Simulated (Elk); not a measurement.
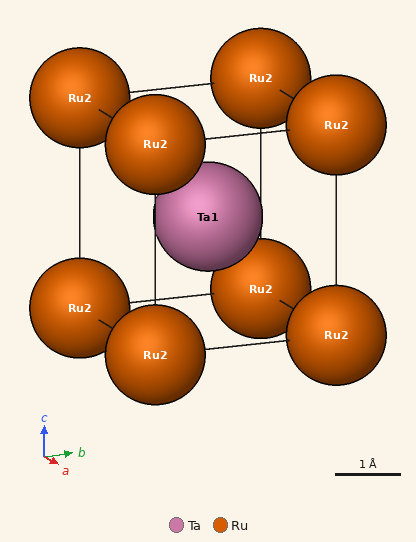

**Figure 1.** The input geometry (spheres-only view of the cell of the calculation, seen slightly off an axis; atoms are numbered from 1 in the order of the input).

## TaRu: single-point calculation

The run: single-point calculation of TaRu (2 atoms in the cell). Method and program: DFT, PBEsol, all-electron APW+lo, Dirac cores, scalar-relativistic bands; ground state, no spin polarisation (Elk 11.2.3 (patched build)).

The structure derives from an entry of the Crystallography Open Database.

Standard output:
```
┌─────────────────────────────────┐
│ Elk code version 11.2.3 started │
└─────────────────────────────────┘

Info(readinput): the functional depends on the density's gradient
 twice the muffin-tin radial points are taken where nrmtscf is not given

┌──────────────────┐
│ Current task : 0 │
└──────────────────┘

Info(findsymcrys): atomic basis shift (lattice) :
  0.5000000000      0.5000000000      0.5000000000
See GEOMETRY.OUT for new atomic positions

┌──────────────────┐
│ Elk code stopped │
└──────────────────┘
```

INFO.OUT (set-up, first and last loops):
```
┌─────────────────────────┐
│ Elk code version 11.2.3 │
└─────────────────────────┘

All units are atomic (Hartree, Bohr, etc.)

┌─────────────────────────────────────────────────┐
│ Ground-state run starting from atomic densities │
└─────────────────────────────────────────────────┘

Lattice vectors :
   5.769333858       0.000000000       0.000000000
   0.000000000       5.769333858       0.000000000
   0.000000000       0.000000000       6.404281836

Reciprocal lattice vectors :
   1.089065993       0.000000000       0.000000000
   0.000000000       1.089065993       0.000000000
   0.000000000       0.000000000      0.9810913179

Unit cell volume      :    213.1678861
Brillouin zone volume :    1.163637816

Muffin-tin inner radius fraction :   0.1000000000E-01

Nuclei treated as point charges

Species : 1 (Ta)
 parameters loaded from : Ta.in
 name : tantalum
 nuclear charge    :   -73.00000000
 electronic charge :    73.00000000
 atomic mass :    329847.8435
 muffin-tin radius :    2.480000000
 number of radial points in muffin-tin :   1049
 inner part over the whole radius :   0.9852938373E-02
 number on inner part of muffin-tin    :    757
 approximate nuclear radius :   0.1005189763E-03
 number of mesh points to nuclear radius :    410
 atomic positions (lattice), magnetic fields (Cartesian) :
  1 :   0.00000000  0.00000000  0.00000000    0.00000000  0.00000000  0.00000000

Species : 2 (Ru)
 parameters loaded from : Ru.in
 name : ruthenium
 nuclear charge    :   -44.00000000
 electronic charge :    44.00000000
 atomic mass :    184239.3393
 muffin-tin radius :    2.300000000
 number of radial points in muffin-tin :    897
 inner part over the whole radius :   0.9622350266E-02
 number on inner part of muffin-tin    :    641
 approximate nuclear radius :   0.8462081736E-04
 number of mesh points to nuclear radius :    334
 atomic positions (lattice), magnetic fields (Cartesian) :
  1 :   0.50000000  0.50000000  0.50000000    0.00000000  0.00000000  0.00000000

Total number of atoms per unit cell :    2
Total muffin-tin volume :    114.8565939
 ratio of muffin-tin to unit cell volume :   0.5388081478

Spin treatment :
 spin-unpolarised

Number of Bravais lattice symmetries :   16
Number of crystal symmetries         :   16
Crystal has inversion symmetry
Real symmetric eigensolver will be used

k-point grid :     10    10     8
k-point offset :    0.000000000       0.000000000       0.000000000
k-point set is reduced with full crystal symmetry group
Total number of k-points :      105

Muffin-tin radius times maximum |G+k| :    7.500000000
 using average radius
Maximum |G+k| for APW functions       :    3.138075314
Maximum (1/2)|G+k|²                   :    4.923758338
Maximum |G| for potential and density :    14.00000000
Constant for pseudocharge density :    9
 order of it for each species :   16  16
 order of it for pair densities of each species (exact exchange by exxq0 0: 17) :   12  10
Radial integration step length :    4

G-vector grid sizes :     27    27    30
Number of G-vectors :     9849

Maximum angular momentum used for
 APW functions            :    9
 outer part of muffin-tin :    7
 inner part of muffin-tin :    2

Total nuclear charge    :   -117.0000000
Total core charge       :    74.00000000
Total valence charge    :    43.00000000
Total excess charge     :    0.000000000
Total electronic charge :    117.0000000

Effective Wigner radius, rₛ :   0.7576740896

Number of empty states         :     10
Total number of valence states :     32
Total number of core states    :     74

Third-order local-orbitals added for an l without core states : T
Total number of local-orbitals :     52

Exchange-correlation functional :     22     0     0
 PBEsol, Phys. Rev. Lett. 100, 136406 (2008)
 gradient requirement :    1
 generalised gradient approximation (GGA)

Smearing type :    3
 Fermi-Dirac
Smearing width :   0.1000000000E-02
Effective electronic temperature (K) :    315.7750248

Mixing type :    3
 Broyden mixing, J. Phys. A: Math. Gen. 17, L317 (1984)

Kohn-Sham potential initialised from atomic data

┌──────────────────────────────┐
│ Self-consistent loop started │
└──────────────────────────────┘

┌─────────────────┐
│ Loop number : 1 │
└─────────────────┘

Energies :
 Fermi                       :     0.35015432646221
 sum of occupied eigenvalues :     -12256.051983525
 electron kinetic            :      22236.013653916
 core electron kinetic       :      21526.276682129
 Coulomb                     :     -41944.006215096
 Coulomb potential           :     -33913.921356430
 nuclear-nuclear             :     -2155.5694901117
 electron-nuclear            :     -45715.680089895
 Hartree                     :      5927.2433649108
 Madelung                    :     -24987.045536880
 xc potential                :     -578.14428101098
 exchange                    :     -436.22041513019
 correlation                 :     -7.5966224433587
 electron entropic           :    -0.21980897089426E-03
 total energy                :     -20151.809818562

Charges :
 core                        :    74.00000000
 valence                     :    43.00000000
 interstitial                :    4.600651758
 muffin-tins (core leakage)
  species : 1 (Ta)
   atom 1                    :    70.91866951     (  0.1241862741E-05)
  species : 2 (Ru)
   atom 1                    :    41.48067874     ( -0.5830380019E-06)
 total in muffin-tins        :    112.3993482
 total calculated charge     :    116.9997760
 total charge                :    117.0000000
 error                       :   0.2240032818E-03

[... loops left out ...]

┌──────────────────┐
│ Loop number : 17 │
└──────────────────┘

Energies :
 Fermi                       :     0.49266688230736
 sum of occupied eigenvalues :     -12246.090206252
 electron kinetic            :      22247.331090675
 core electron kinetic       :      21527.187380001
 Coulomb                     :     -41953.921744558
 Coulomb potential           :     -33908.449877085
 nuclear-nuclear             :     -2155.5694901117
 electron-nuclear            :     -45741.671162989
 Hartree                     :      5943.3189085424
 Madelung                    :     -24999.696806015
 xc potential                :     -584.97141984181
 exchange                    :     -436.86994043673
 correlation                 :     -7.5986623629916
 electron entropic           :    -0.30210464548361E-03
 total energy                :     -20151.059558787

Charges :
 core                        :    74.00000000
 valence                     :    43.00000000
 interstitial                :    4.180797753
 muffin-tins (core leakage)
  species : 1 (Ta)
   atom 1                    :    70.74557454     (  0.1097666427E-05)
  species : 2 (Ru)
   atom 1                    :    42.07362771     ( -0.6174184470E-06)
 total in muffin-tins        :    112.8192022
 total calculated charge     :    116.9997547
 total charge                :    117.0000000
 error                       :   0.2453421401E-03

┌──────────────────────────────┐
│ Self-consistent loop stopped │
└──────────────────────────────┘

Wrote STATE.OUT
```

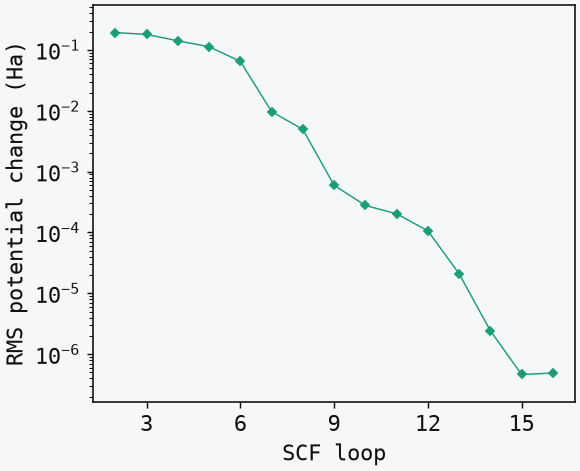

**Figure 2.** Convergence of the self-consistent field: RMS potential change against the SCF loop. The residual falls almost steadily, with no more than small rises.

The run was set up as follows.

The input (elk.in):
```
tasks
  0

xctype
  22

rgkmax
  7.5

gmaxvr
  14.0

lmaxapw
  9

lmaxo
  7

lmaxi
  2

nrmtscf
  1.5

lradstp
  4

nempty
  5

epspot
  1e-06

epsengy
  0.0001

maxscl
  150

swidth
  0.001

sppath
  './'

avec
  5.76933385848 0.00000000000 0.00000000000
  0.00000000000 5.76933385848 0.00000000000
  0.00000000000 0.00000000000 6.40428183636

atoms
  2
  'Ta.in'
  1
  0.500000000000 0.500000000000 0.500000000000   0.000 0.000 0.000
  'Ru.in'
  1
  0.000000000000 0.000000000000 0.000000000000   0.000 0.000 0.000

ngridk
  10 10 8
```

Run as:
```bash
OMP_NUM_THREADS=1 elk
```

Summary:

| quantity | value |
| --- | --- |
| outcome | converged |
| space group (tolerance 0.01 Å) | P4/mmm (123) |
| total energy | −20151.059559 hartree |
| Fermi energy | 0.492667 hartree |
| hardware | 1 thread of Intel Xeon (Sapphire Rapids), 64 GiB of memory available, shared host |
| wall time | 29 s |
| peak memory | 0.07 GiB |

Spin–orbit coupling is left out, which matters for Ta.
